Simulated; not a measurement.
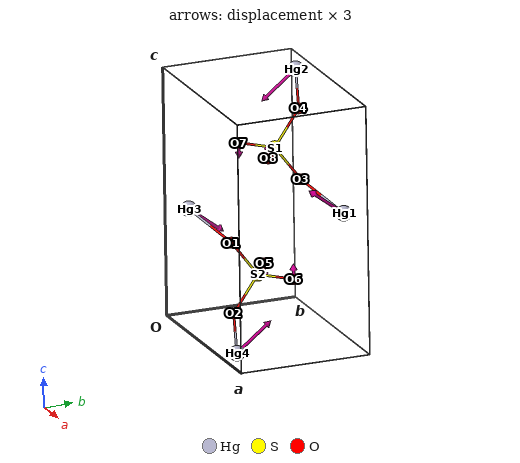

The structure has space group No. 13, P2/c, but lies close to a more symmetric one; the arrows, set on the atoms' surfaces, show each atom's displacement from its place in that idealised structure, magnified. Crystal: Hg₂SO₄, the geometry relaxed with DFT PBE, scalar-relativistic, plane waves, PAW. All values are computed from the atomic coordinates in the standard setting (tolerance 0.002 Å).

```cif
data_structure
_symmetry_space_group_name_H-M 'P 1'
_symmetry_Int_Tables_number 1
_cell_length_a 6.3018
_cell_length_b 4.7026
_cell_length_c 8.7426
_cell_angle_alpha 90.000
_cell_angle_beta 92.260
_cell_angle_gamma 90.000
_cell_volume 258.88
loop_
_atom_site_label
_atom_site_type_symbol
_atom_site_fract_x
_atom_site_fract_y
_atom_site_fract_z
_atom_site_occupancy
Hg1 Hg 0.81142 0.92388 0.53149 1
Hg2 Hg 0.18858 0.92388 0.96851 1
Hg3 Hg 0.18858 0.07612 0.46851 1
Hg4 Hg 0.81142 0.07612 0.03149 1
S1 S 0.50000 0.57387 0.75000 1
S2 S 0.50000 0.42613 0.25000 1
O1 O 0.49230 0.23033 0.39104 1
O2 O 0.50770 0.23033 0.10896 1
O3 O 0.50770 0.76967 0.60896 1
O4 O 0.49230 0.76967 0.89104 1
O5 O 0.30198 0.59096 0.23551 1
O6 O 0.69802 0.59096 0.26449 1
O7 O 0.30198 0.40904 0.73551 1
O8 O 0.69802 0.40904 0.76449 1
```

**Which is the most symmetric group that a search with looser tolerances finds (in steps up to 1 Å, at an angle tolerance of 8°, moving no atom by more than 0.6 Å)?**

Pmma (No. 51), orthorhombic, found at a tolerance of 1.00 Å. The actual group is a subgroup of index 2: the point group loses a factor 2 (mmm to 2/m), and all translations are kept.

**How large is the distortion?**

Largest displacements (atoms of each element counted in list order): Hg1 0.45 Å, Hg2 0.45 Å, Hg3 0.45 Å, Hg4 0.45 Å; root mean square 0.25 Å; the largest principal strain of the cell against the idealised metric is 2.0 %.

Time and hardware: the PBE cell relaxation behind this (14 atoms in its input) took 3.2 min (wall time) on one thread of Intel Xeon Platinum 8488C (Sapphire Rapids). The command was `dft run input.yaml --threads 1 --pin off --max-ram 2560MiB --backend cpu --events-out ev --progress --plain --runs-dir out`. The host was shared, and the program was a development build.
